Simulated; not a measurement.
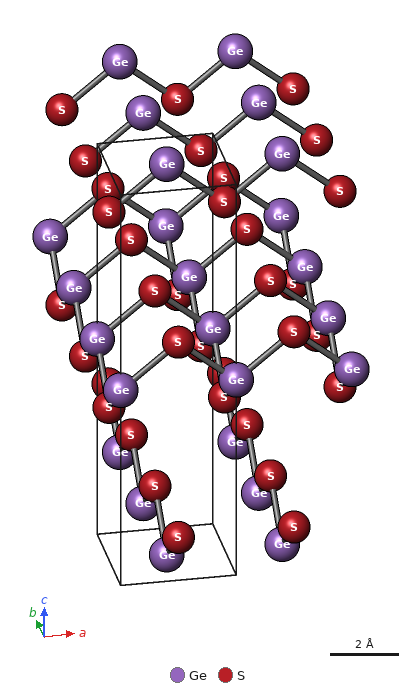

Reference structure: a crystal of GeS₂ (set up in P4_2/nmc). Style: ball-and-stick. Shown: the cell of the calculation, repeated 2 × 3 × 1 with one cell outlined, from a free direction.

Method: DFT PBE, scalar-relativistic, plane waves, PAW. Set-up: plane-wave cutoff 420 eV; occupations gaussian; no spin polarisation. The k-mesh is chosen for each cell (8×8×2, 10×10×6). Smearing widths differ between the runs.

The variant: Every germanium atom is replaced by lead and every sulfur atom is replaced by oxygen, which gives PbO$_{2}$. Cell and atoms are relaxed again (to zero pressure within 0.1 GPa, forces under 0.01 eV/Å).

Input file:
```yaml
crystal:
  lattice:
    - [3.7704320097, 0.0, 0.0]
    - [0.0, 3.7704320097, 0.0]
    - [0.0, 0.0, 5.7920718263]
  atoms:
    - { symbol: Pb, position: [0.0, 0.0, 0.5] }
    - { symbol: Pb, position: [0.5, 0.5, 0.0] }
    - { symbol: O, position: [0.0, 0.5, 0.8151810584] }
    - { symbol: O, position: [0.0, 0.5, 0.3151810584] }
    - { symbol: O, position: [0.5, 0.0, 0.6848189416] }
    - { symbol: O, position: [0.5, 0.0, 0.1848189416] }
basis:
  ecutwfc: 420
kpoints:
  mp_grid: { grid: [10, 10, 6] }
hamiltonian:
  xc: pbe
scf:
  occupations: { method: gaussian, width: 0.1 }
output:
  forces: true
  stress: true
  eigenvalues: true
relax:
  adjacent_minimum: "off"
  f_tol: 0.01
  max_steps: 60
  cell: { stress_tol: 0.1 }
```

Launched with:
```bash
dft run input.yaml --threads 1 --pin off --max-ram 2560MiB --backend cpu --events-out ev --progress --plain --runs-dir out
```

What does the calculation give for the changed structure?

The volume per atom goes from 26.76 to 13.70 Å³. The drawn cell changes as follows: a = b 3.516 → 3.779 Å (+7.5 %), c 12.987 → 5.756 Å (−55.7 %); the volume changes by −48.8 %. The space group stays P4_2/nmc (No. 137).

The changed structure in the same view:

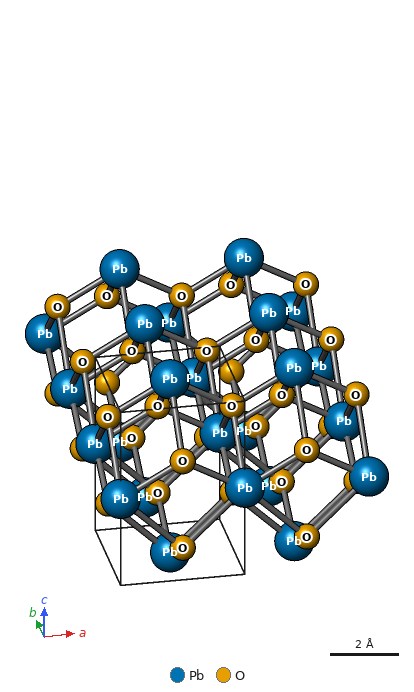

Timing: of two of the runs behind this (PBE cell relaxation; inputs of 6 atoms), the shorter took 36 s of wall time and the longer 2.8 min, on one thread of Arm Neoverse N1. The hosts were shared, so the times are rough. The program was a development build.
